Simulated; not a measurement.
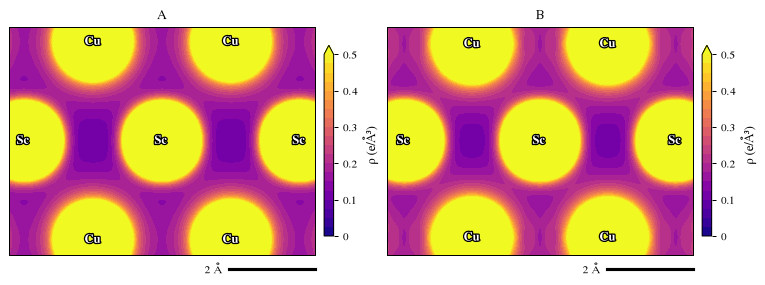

ScCu. The valence electron density of two cells that differ in size and shape, on the (101) plane of each (indices in the axes of the calculation cell), at one length scale and on one colour scale; one has 16.0 and the other 17.0 Å³ an atom.

Space group P4/mmm; computed without spin polarisation.

All numbers below come from DFT r2SCAN, scalar-relativistic, plane waves, PAW.

In a PAW calculation such maps are meaningful between the atoms, not at the nuclei.

The larger cell:

```yaml
crystal:
  lattice:
    - [3.20716, 0.00000, 0.00000]
    - [0.00000, 3.20716, 0.00000]
    - [0.00000, 0.00000, 3.30484]
  atoms:
    - { symbol: Sc, position: [0.50000, 0.50000, 0.50000] }
    - { symbol: Cu, position: [0.00000, 0.00000, 0.00000] }
```

The smaller cell: a = 3.158 Å, b = 3.158 Å, c = 3.207 Å, α = 90.00°, β = 90.00°, γ = 90.00°.

> Which is the denser cell? Describe the effect of the change.

Panel B is the smaller cell, by 6 % in volume. From the larger cell to the smaller, the shortest Sc–Cu contact goes from 2.81 to 2.75 Å, and the density at its midpoint from 0.19 to 0.21 e/Å³; the pressure goes from −0.3 to 6 GPa.

Timing: of two timed runs behind this (r2SCAN single point; inputs of 2 atoms), the shorter took 18 s of wall time and the longer 19 s, on one thread of virtual AMD Turin (Zen 5). Launch command: `dft run input.yaml --threads 1 --pin off --max-ram 2560MiB --backend cpu --events-out ev --progress --plain --runs-dir out`. The hosts were shared, so the times are rough. The program was a development build.
